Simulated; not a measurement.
**Single-point calculation of C$_{41}$O (part 2 of 2)**

Continued. System: C$_{41}$O (slab, 42 atoms in the cell). Method: DFT PBE+D3(BJ), scalar-relativistic, plane waves, PAW, PAW set soft_1, no spin polarisation; cutoff 420 eV, 4×4×1 k-mesh, Gaussian smearing of 0.05 eV. The structure derives from an entry of the Crystallography Open Database.

### Output, continued
```
--- Forces (eV/Å), atoms counted from 1 ---
  atom   1  C     -2.58671077     6.09353612     1.14130440
  atom   2  C     -2.58660716     6.09165254     1.14172717
  atom   3  C     -2.58586879     6.09320989     1.14132257
  atom   4  C     -2.58687276     6.09146141     1.14171098
  atom   5  C      2.58660659    -6.09359066     1.14126166
  atom   6  C      2.58644484    -6.09174523     1.14181560
  atom   7  C      2.58592600    -6.09328540     1.14147814
  atom   8  C      2.58700703    -6.09130882     1.14157293
  atom   9  C     -0.16030473     0.37795595    -1.15232435
  atom  10  C     -0.16124440     0.37866368    -1.15349219
  atom  11  C     -0.16097365     0.37843009    -1.15246407
  atom  12  C     -0.16160177     0.37843966    -1.15330046
  atom  13  C      0.16125353    -0.37775368    -1.15236428
  atom  14  C      0.16143837    -0.37860210    -1.15344605
  atom  15  C      0.16015695    -0.37801228    -1.15256121
  atom  16  C      0.16137150    -0.37862639    -1.15317361
  atom  17  C     -0.00262794    -0.00511428     0.01012558
  atom  18  C     -0.00340562    -0.00503973     0.01269703
  atom  19  C     -0.00283958    -0.00719619     0.01067873
  atom  20  C     -0.00338090    -0.00496781     0.01264546
  atom  21  C      0.00360126     0.00642651     0.00984804
  atom  22  C      0.00329075     0.00489611     0.01276601
  atom  23  C      0.00308753     0.00452121     0.01140449
  atom  24  C      0.00316245     0.00540857     0.01257564
  atom  25  C      0.00704726    -0.00274818    -0.00645638
  atom  26  C      0.00428644     0.00454498    -0.01207021
  atom  27  C      0.00350436     0.00306668    -0.00225835
  atom  28  C      0.00567427     0.00420876    -0.01225699
  atom  29  C     -0.00661422     0.00065133    -0.00414702
  atom  30  C     -0.00541234    -0.00484849    -0.01236331
  atom  31  C     -0.00620766     0.00287057    -0.01044213
  atom  32  C     -0.00460786    -0.00546574    -0.00977467
  atom  33  C      0.00364474    -0.00448842     0.00612026
  atom  34  C      0.00964668    -0.01021881     0.01298887
  atom  35  C      0.00574622    -0.00757140     0.02021957
  atom  36  C      0.00882399    -0.00888820     0.01108850
  atom  37  C     -0.00837579     0.00492169     0.01192794
  atom  38  C     -0.00917739     0.01041639     0.01219401
  atom  39  C     -0.00262251     0.00261697     0.00322187
  atom  40  C     -0.00974002     0.00834402     0.01467577
  atom  41  O      0.00391028     0.00385969     1.54037305
  atom  42  C     -0.00043007    -0.00064677    -1.56441323
  max |Σ_I F_I| component: 4.36e-4 eV/Å
--- Band table (eV; the first three rows and the last of 10) ---
  k-point 0: bands = ["-26.0607", "-21.3235", "-21.0435", "-19.9486", "-19.8238", "-19.6936", "-19.5647", "-19.4734", "-19.2166", "-18.2201", "-18.1032", "-17.8192", "-17.6986", "-16.7594", "-16.5643", "-16.0102", "-15.9742", "-15.9069", "-15.8596", "-15.3306", "-15.3052", "-14.4177", "-14.3968", "-14.2674", "-14.1755", "-13.9052", "-13.8186", "-12.6020", "-12.5418", "-11.3524", "-11.3315", "-11.2740", "-11.2694", "-11.1762", "-11.1083", "-11.1015", "-10.5933", "-10.5658", "-10.1639", "-10.1424", "-10.0505", "-9.6851", "-9.6304", "-8.9226", "-8.9219", "-8.7362", "-8.6956", "-8.6925", "-8.6908", "-8.6514", "-8.6043", "-8.1930", "-8.1454", "-7.9615", "-7.8399", "-7.8127", "-7.8045", "-7.7773", "-7.7198", "-7.3887", "-7.3029", "-7.1061", "-6.9793", "-6.4293", "-6.2858", "-6.1182", "-6.1050", "-5.4843", "-5.3382", "-5.3357", "-4.8229", "-4.7365", "-4.6593", "-4.6170", "-4.3465", "-4.0631", "-3.9731", "-3.9269", "-3.8788", "-3.6639", "-3.4897", "-3.4206", "-3.3589", "-2.7619", "-2.5854", "-2.5169", "-1.9769", "-1.9143", "-1.8283", "-1.6162", "-1.4702", "-1.3255", "-1.3074", "-0.8514", "-0.6644", "-0.4999", "-0.3503", "0.0674", "0.7657", "0.7772", "0.7978", "1.2821", "1.4071", "1.8443", "1.9226", "2.3954", "2.4881", "2.9479", "3.0203", "3.2200", "3.5588", "4.0027", "4.1427", "4.2043", "4.4517", "4.6257", "4.6604", "4.6796", "4.8653", "4.9632", "5.1614", "5.2548", "5.4076", "5.4963", "5.6016", "5.6138", "5.7196"]
  k-point 1: bands = ["-26.0607", "-21.2283", "-20.9596", "-20.4793", "-20.2932", "-19.3842", "-19.1382", "-19.0318", "-18.9573", "-18.6171", "-18.4576", "-17.2537", "-17.1858", "-16.9846", "-16.9715", "-16.5747", "-16.4240", "-16.0867", "-15.9518", "-15.3360", "-15.3353", "-14.2977", "-14.2159", "-13.6440", "-13.5837", "-13.4766", "-13.4711", "-12.7743", "-12.7131", "-12.1116", "-12.0794", "-11.2515", "-11.1807", "-11.1756", "-11.0170", "-10.9833", "-10.4235", "-10.3952", "-10.3628", "-10.3425", "-9.9114", "-9.3270", "-9.2952", "-9.2304", "-9.2281", "-9.1320", "-9.1248", "-8.8211", "-8.6945", "-8.6935", "-8.3606", "-8.3024", "-8.1267", "-8.0174", "-7.7320", "-7.7085", "-7.5677", "-7.5658", "-7.5550", "-7.3514", "-7.3082", "-7.0474", "-6.7315", "-6.3722", "-6.3537", "-6.1063", "-5.8641", "-5.3124", "-5.2684", "-4.8528", "-4.8099", "-4.7373", "-4.7187", "-4.6172", "-4.5724", "-4.4262", "-4.1421", "-3.9952", "-3.9265", "-3.8629", "-3.6564", "-3.6175", "-3.4951", "-3.0445", "-2.8989", "-2.4806", "-2.3889", "-1.6097", "-1.6085", "-1.4955", "-1.4572", "-0.8765", "-0.8383", "-0.6751", "-0.5705", "-0.2233", "0.0895", "0.3022", "0.7547", "0.7766", "0.8298", "0.8328", "1.2267", "1.3231", "1.6459", "2.5543", "2.6686", "2.9099", "3.1389", "3.2326", "3.3722", "3.4860", "3.7028", "3.7318", "4.3623", "4.5526", "4.6384", "4.7103", "4.8841", "4.9094", "5.1169", "5.1319", "5.1889", "5.4180", "5.5674", "5.6593", "5.7186"]
  k-point 2: bands = ["-26.0607", "-20.9455", "-20.9437", "-20.7093", "-20.7075", "-19.1250", "-19.1227", "-18.9125", "-18.9101", "-17.9948", "-17.9944", "-17.9877", "-17.9872", "-16.6178", "-16.6147", "-16.5284", "-16.5256", "-16.0978", "-16.0974", "-15.9979", "-15.9979", "-13.3500", "-13.3476", "-13.3415", "-13.3391", "-12.9172", "-12.9156", "-12.8916", "-12.8899", "-12.5005", "-12.5002", "-12.4379", "-12.4378", "-11.1775", "-10.3101", "-10.3093", "-10.2722", "-10.2709", "-9.9979", "-9.9943", "-9.9823", "-9.9792", "-9.4991", "-9.4971", "-9.3564", "-9.3555", "-9.3512", "-9.3505", "-8.6946", "-8.6937", "-7.9233", "-7.9215", "-7.8603", "-7.8587", "-7.8346", "-7.8329", "-7.6374", "-7.6348", "-7.3659", "-7.3658", "-7.3650", "-7.3650", "-6.2009", "-6.1982", "-6.1063", "-5.4779", "-5.4771", "-5.4735", "-5.4732", "-5.1005", "-5.0963", "-4.8470", "-4.8295", "-4.6041", "-4.5958", "-4.2032", "-4.2003", "-4.0274", "-4.0273", "-3.8798", "-3.8788", "-3.5867", "-3.5863", "-3.5796", "-3.5794", "-1.9808", "-1.9788", "-1.9558", "-1.9540", "-1.1018", "-1.0959", "-1.0770", "-1.0689", "-0.0600", "-0.0577", "0.2712", "0.2721", "0.7492", "0.7765", "0.8956", "0.8972", "0.9165", "0.9199", "1.2770", "1.2784", "1.5551", "1.5562", "2.9650", "3.0487", "3.6741", "3.7045", "3.7734", "3.9147", "4.1252", "4.1581", "4.1755", "4.1803", "4.2147", "4.2183", "4.8113", "4.8717", "4.9008", "5.0967", "5.5999", "5.7156", "5.8222", "5.9008"]
  k-point 9: bands = ["-26.0607", "-20.8965", "-20.8961", "-20.7610", "-20.7606", "-19.0779", "-19.0774", "-18.9618", "-18.9612", "-18.0938", "-18.0937", "-17.8831", "-17.8830", "-16.6064", "-16.6058", "-16.5473", "-16.5466", "-16.0680", "-16.0679", "-16.0169", "-16.0168", "-13.3597", "-13.3592", "-13.3317", "-13.3311", "-12.9416", "-12.9412", "-12.8617", "-12.8613", "-12.4920", "-12.4919", "-12.4443", "-12.4443", "-11.1775", "-10.3076", "-10.3073", "-10.2795", "-10.2789", "-9.9900", "-9.9899", "-9.9872", "-9.9855", "-9.3660", "-9.3658", "-9.3385", "-9.3383", "-9.2002", "-9.1997", "-8.6947", "-8.6942", "-8.3052", "-8.3048", "-7.8467", "-7.8467", "-7.8450", "-7.8441", "-7.3714", "-7.3713", "-7.3641", "-7.3639", "-7.3470", "-7.3465", "-6.5719", "-6.5713", "-6.1524", "-6.1520", "-6.1046", "-4.8733", "-4.8718", "-4.8559", "-4.8461", "-4.6727", "-4.6719", "-4.6517", "-4.6514", "-4.5680", "-4.5666", "-4.1404", "-4.1403", "-3.7648", "-3.7644", "-3.6686", "-3.6681", "-3.3177", "-3.3177", "-2.0822", "-2.0819", "-1.8619", "-1.8614", "-1.1962", "-1.1958", "-0.9910", "-0.9890", "-0.0726", "-0.0711", "0.3692", "0.3699", "0.6573", "0.6592", "0.7438", "0.7662", "0.9539", "0.9540", "1.5617", "1.5627", "1.6595", "1.6598", "3.1745", "3.3327", "3.7480", "3.7486", "4.0221", "4.1076", "4.1684", "4.3536", "4.3676", "4.4449", "4.6202", "4.6325", "4.7330", "4.7437", "5.0885", "5.1308", "5.1937", "5.1952", "5.3799", "5.3811"]
```

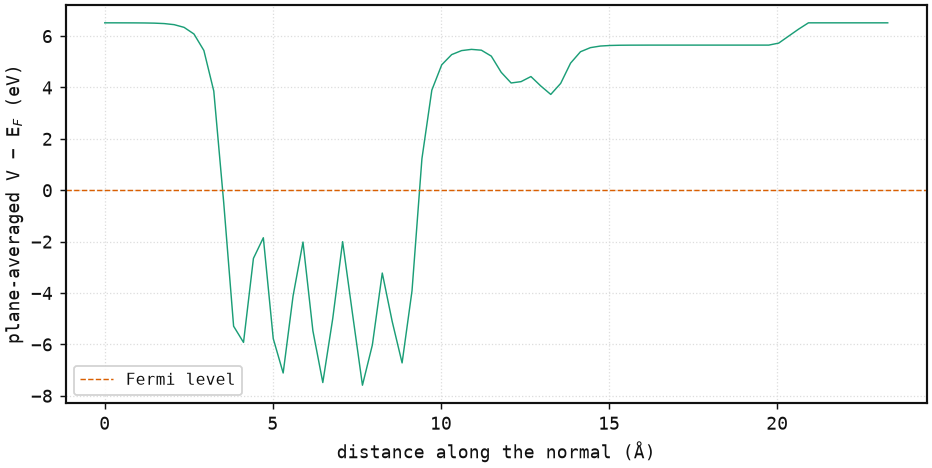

Plane average of the electrostatic potential energy of an electron across the cell, from the Fermi level. The vacuum level lies 5.65 eV above the Fermi level on the upper side and 6.52 eV on the lower.

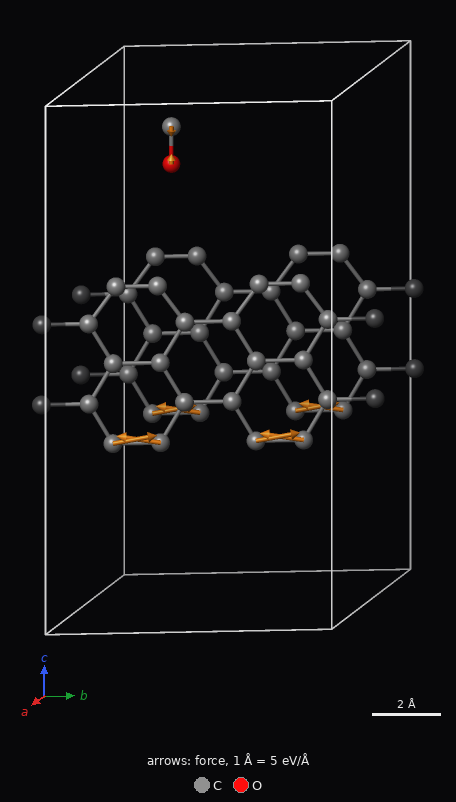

Forces on the atoms as orange arrows (ball-and-stick view of the cell of the calculation, with the vacuum cut short, seen slightly off an axis; neighbours outside the cell are drawn fainter); the smallest are left out. The largest act on C1, C2, C3, C4, C5, C6 and 2 more (6.72 eV/Å). Atoms are counted from 1 in the order of the input and aren't labelled in the picture. The geometry is not a stationary point of this energy.

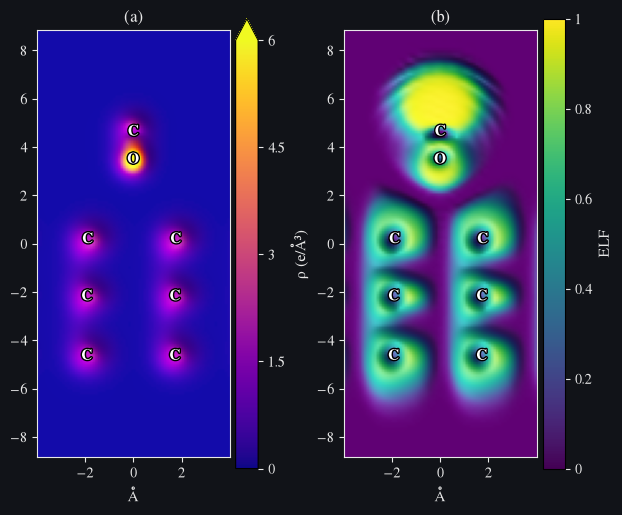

(a) valence charge density (pseudo); (b) ELF on the (010) plane of the calculation cell, a cut from vacuum to vacuum. The section cuts through C and O sites. C–O (1.15 Å): the density is about 4 e/Å³ at the midpoint; the ELF peaks at about 0.85 between the atoms (inside overlapping PAW spheres, so only a guide); a multiple bond by its length, whose ELF region spreads away from the axis. The density dies away to nearly zero in the vacuum. In a PAW calculation such maps are meaningful between the atoms, not at the nuclei.

### Results in brief

| quantity | value |
| --- | --- |
| outcome | converged |
| electrons treated | 170 |
| free energy | −10820.0702 eV |
| vacuum level above the Fermi level, top face | 5.65 eV |
| vacuum level above the Fermi level, bottom face | 6.52 eV |
| Fermi energy | −2.556 eV |
| gap on the k-point mesh | 0.010 eV |
| vacuum level above the Fermi level (upper face) | 5.65 eV |
| largest force (length of the vector) | 6.718 eV/Å |
| wall time | 59 s (CPU time 3.9 min) |
| peak memory | 3.7 GiB |

### Remarks

The program warns: the exchange-correlation potential is rough where the density is thin.
